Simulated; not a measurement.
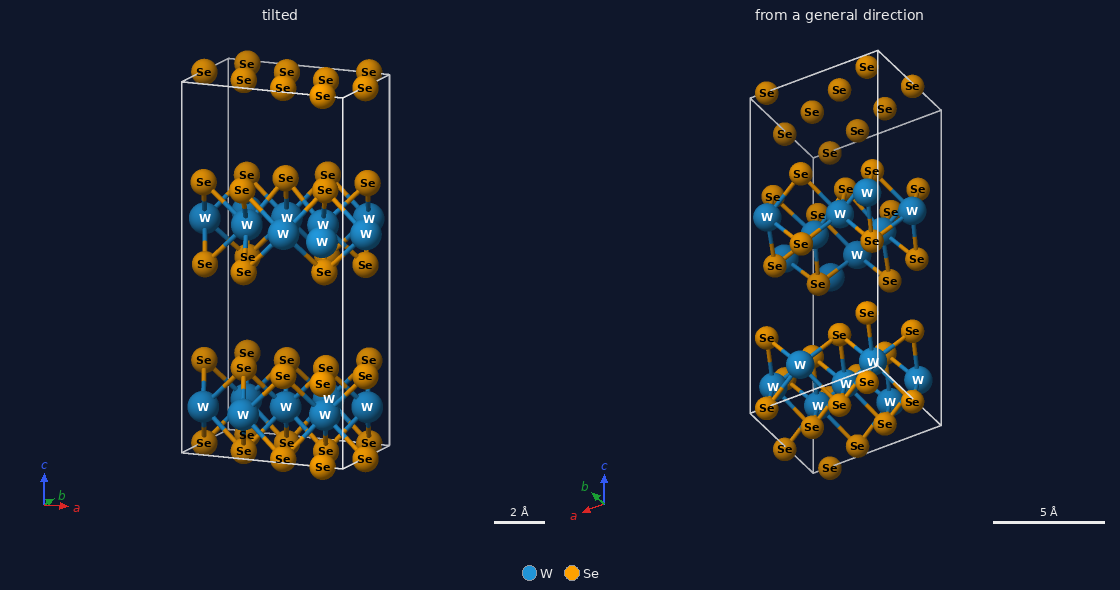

Drawn in the ball-and-stick manner and seen slightly off an axis and from a general direction. One supercell is framed, with atoms on its boundary repeated. The host is WSe₂, in a cell of 42 sites, and the cell carries a charge of +2.

**How does this supercell depart from the perfect host?**

A selenium vacancy. Around the empty site lie three W at about 2.4 Å.

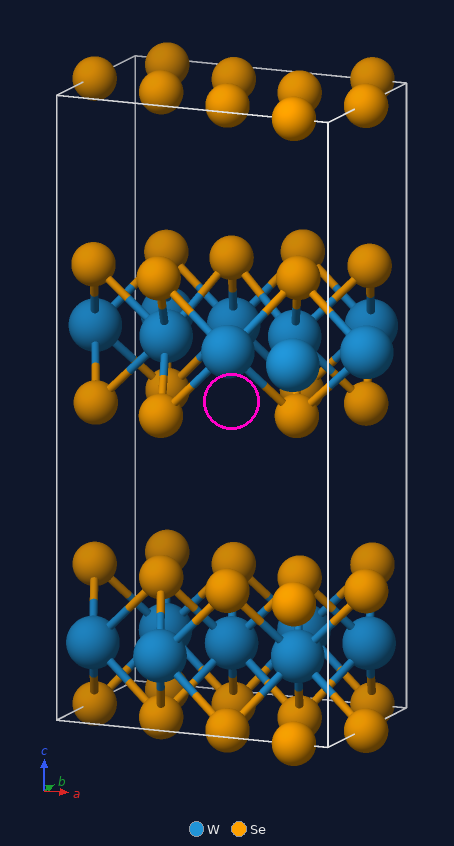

The same cell with a ring at the defect's site.

The atoms were relaxed in the host's cell with DFT PBE, scalar-relativistic, plane waves, PAW.

Cost: the PBE relaxation behind this (41 atoms in its input) took 4.3 min of wall time on 4 threads of Arm Neoverse V2, with a peak memory of 6 GiB. The machine was shared with other jobs. The program was a development build.
